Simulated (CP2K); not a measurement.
**Energy of TiAl₃ along an even scaling of the cell**

System: TiAl₃ (I4/mmm, 4 atoms in the cell).
Method: Kohn-Sham DFT of a periodic cell, PBEsol, GTH-PBE with UZH-TZVP basis, no spin polarisation (CP2K 2026.2).

The 6 runs differ only in the geometry, by an even scaling of the cell at fixed fractional positions. The structure derives from a Materials Project entry.

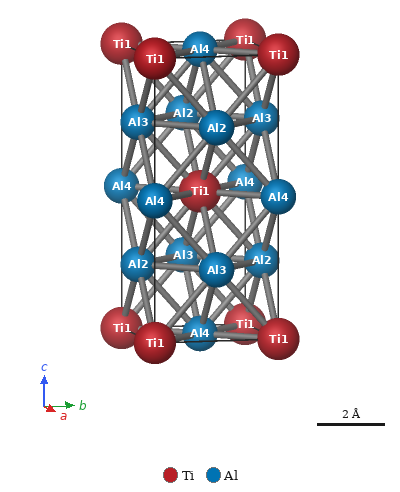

Figure 1. The structure of run 4 (ball-and-stick view of the cell 2 times as large as that of the calculation, set on its symmetry axes, seen slightly off an axis; atoms are numbered from 1 in the order of the input).

## Input of run 4
```
&GLOBAL
  PROJECT tial3_eos
  RUN_TYPE ENERGY_FORCE
  PRINT_LEVEL LOW
&END GLOBAL
&FORCE_EVAL
  METHOD QS
  STRESS_TENSOR ANALYTICAL
  &DFT
    BASIS_SET_FILE_NAME BASIS_MOLOPT_UZH
    POTENTIAL_FILE_NAME POTENTIAL_UZH
    WFN_RESTART_FILE_NAME previous-RESTART.kp
    &MGRID
      CUTOFF 450
      REL_CUTOFF 60
      NGRIDS 4
    &END MGRID
    &QS
      METHOD GPW
      EPS_DEFAULT 1.0E-10
    &END QS
    &KPOINTS
      SCHEME MONKHORST-PACK 10 10 10
      GAMMA_CENTERED T
      SYMMETRY T
      SYMMETRY_BACKEND SPGLIB
    &END KPOINTS
    &SCF
      SCF_GUESS RESTART
      EPS_SCF 1.0E-6
      MAX_SCF 100
      ADDED_MOS 17
      CHOLESKY OFF
      EPS_EIGVAL 1.0E-7
      &DIAGONALIZATION ON
        ALGORITHM STANDARD
      &END DIAGONALIZATION
      &MIXING ON
        METHOD BROYDEN_MIXING
        ALPHA 0.4
        BETA 1.5
        NBUFFER 8
      &END MIXING
      &SMEAR ON
        METHOD FERMI_DIRAC
        ELECTRONIC_TEMPERATURE [K] 580.226
      &END SMEAR
    &END SCF
    &XC
      &XC_FUNCTIONAL
        &GGA_X_PBE_SOL
        &END GGA_X_PBE_SOL
        &GGA_C_PBE_SOL
        &END GGA_C_PBE_SOL
      &END XC_FUNCTIONAL
    &END XC
    &PRINT
      &KPOINTS ON
      &END KPOINTS
      &MULLIKEN ON
      &END MULLIKEN
      &MO ON
        ENERGIES T
        OCCUPATION_NUMBERS T
        &EACH
          QS_SCF 0
        &END EACH
        ADD_LAST NUMERIC
      &END MO
    &END PRINT
  &END DFT
  &SUBSYS
    &CELL
      A 5.0960152647 0.0000000000 0.0000000000
      B 2.1911056669 4.6009159451 0.0000000000
      C -3.6435604657 -2.3004579725 2.7206123991
      PERIODIC XYZ
    &END CELL
    &COORD
      SCALED
      Ti  0.0000000000 0.0000000000 0.0000000000
      Al  0.2500000000 0.7500000000 0.5000000000
      Al  0.7500000000 0.2500000000 0.5000000000
      Al  0.5000000000 0.5000000000 0.0000000000
    &END COORD
    &KIND Ti
      BASIS_SET TZVP-MOLOPT-PBE-GTH-q12
      POTENTIAL GTH-PBE-q12
    &END KIND
    &KIND Al
      BASIS_SET TZVP-MOLOPT-PBE-GTH-q3
      POTENTIAL GTH-PBE-q3
    &END KIND
    &PRINT
      &ATOMIC_COORDINATES ON
      &END ATOMIC_COORDINATES
      &CELL ON
      &END CELL
    &END PRINT
  &END SUBSYS
  &PRINT
    &FORCES ON
    &END FORCES
    &STRESS_TENSOR ON
    &END STRESS_TENSOR
  &END PRINT
&END FORCE_EVAL
```

Command:
```bash
OMP_NUM_THREADS=1 mpirun -n 3 cp2k.psmp -i tial3_eos.inp -o tial3_eos.out
```

Run 2 differs from it as follows:
```diff
-      A 5.0960152647 0.0000000000 0.0000000000
-      B 2.1911056669 4.6009159451 0.0000000000
-      C -3.6435604657 -2.3004579725 2.7206123991
+      A 4.9940674922 0.0000000000 0.0000000000
+      B 2.1472717436 4.5088728275 0.0000000000
+      C -3.5706696178 -2.2544364137 2.6661854872
```

## Results, with one run withheld

```csv
run,volume per atom (Å³),"free energy per atom, from the lowest run given (meV)",pressure (GPa)
1,14.696,26.58,8.73
2,15.009,?,?
3,15.322,3.56,3.24
4,15.947,0.00,−1.26
5,16.260,4.39,−3.20
6,16.572,12.38,−4.96
```

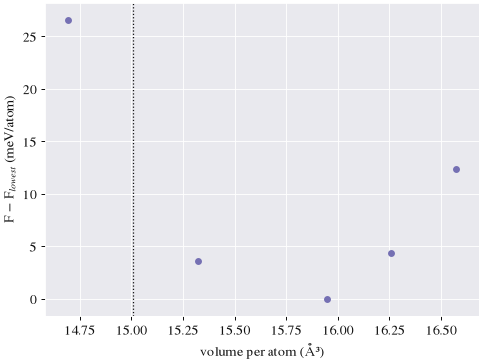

Figure 2. Free energy per atom of the runs given; the dotted line marks run 2.

What should run 2 give?

A cubic polynomial in V^(−2/3) (the Birch–Murnaghan form), fitted to the 5 runs given, misses them by under 0.01 meV per atom. With x = V^(−2/3) − 0.15925 Å⁻², it reads F = −0.74015 + 150.16 x + 4.7627e+05 x² − 1.0555e+05 x³ (meV per atom). At run 2 it gives 12.39 meV per atom, and the run itself gives 12.40. The slope of the fit gives a pressure −dF/dV of 5.85 GPa there, and the run prints 5.85 GPa. The fit has its minimum at 15.759 Å³ per atom, where V d²F/dV² gives 109 GPa. Cell shape and fractional positions are held, so this is the stiffness under even scaling; the relaxed bulk modulus wasn't computed.

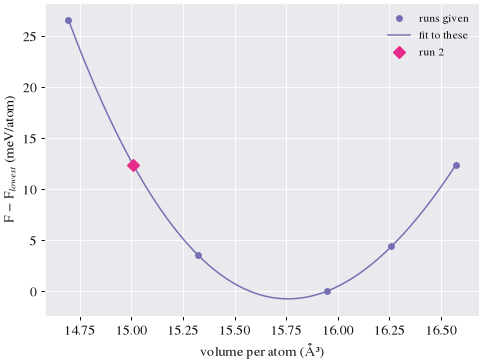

Figure 3. The fit and the withheld run.

## Some lines of the output (run 2)
```
[...]
 CELL| Volume [angstrom^3]:                                            60.036139
 CELL_REF| Volume [angstrom^3]:                                        60.036139
                        Smear method:                                FERMI_DIRAC
  Step     Update method      Time    Convergence         Total energy    Change
  Fermi energy:                                                 0.31954679723396
  Total energy:                                               -64.23634898062863
  Total energy (extrapolated to T->0):                        -64.23611304257385
 MO| E(Fermi):            0.319547 a.u.          8.695311 eV
```

Run times: 6 timed runs behind this (PBEsol single point; inputs of 4 atoms) took 98 s to 2 min of wall time each (median 1.9 min), on 3 MPI ranks of Arm Neoverse V2. The hosts were shared with other jobs, which can slow a run.
